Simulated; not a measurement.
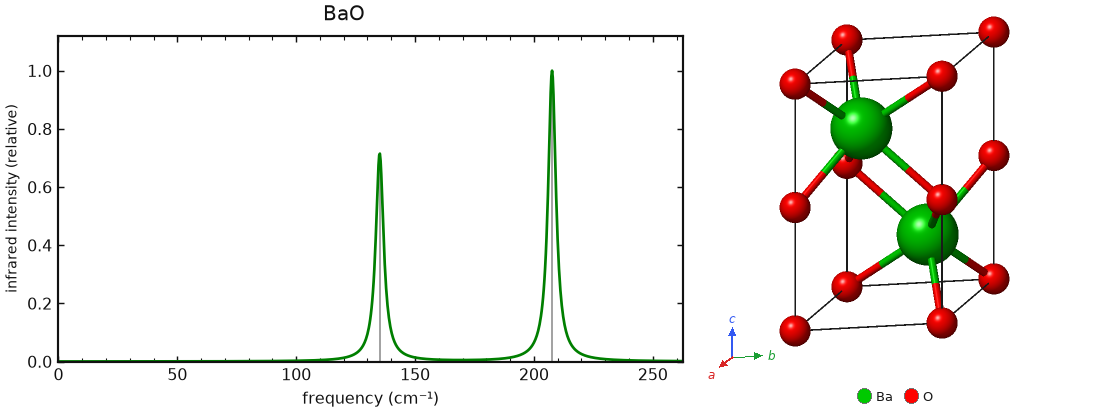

Plotted: infrared spectrum of the zone-centre phonons for BaO, space group P6_3/mmc (No. 194). Lines are broadened by Lorentzians of 4 cm⁻¹ full width; the spectrum is scaled to its strongest line. These are zero-field (TO) frequencies; inactive modes don't show. The conventional cell is drawn beside the plot.

Structure:
```
CELL_PARAMETERS angstrom
3.74644 0.00000 0.00000
-1.87322 3.24451 0.00000
0.00000 0.00000 6.53815
ATOMIC_POSITIONS crystal
Ba 0.33333 0.66667 0.25000
Ba 0.66667 0.33333 0.75000
O 0.00000 0.00000 0.50000
O 0.00000 0.00000 0.00000
```

Calculation: perturbation theory at the zone centre of a relaxed insulator, optical modes (intensities summed over a level), dielectric tensors and Born charges, a negative frequency is imaginary, spin-unpolarised plane waves. Level: PBEsol.

```json
{"setting": "periodic directions", "value": "3"}
{"setting": "potentials", "value": "PAW"}
{"setting": "wave cutoff", "value": "420 eV"}
{"setting": "k mesh", "value": "6×6×4"}
```

> Which are the strongest infrared lines?

The strongest infrared line is at 207.6 cm⁻¹, followed by 135.1 (72 % of it).

Timing: the PBEsol phonon run behind this took 41 s of wall time on 2 threads of Arm Neoverse V2, with a peak memory of 0.69 GiB. Command: `dft run input.yaml --threads 2 --pin off --max-ram 2211MiB --backend cpu --events-out ev --progress --plain --runs-dir out`. The host was shared with other jobs. The program was a development build.
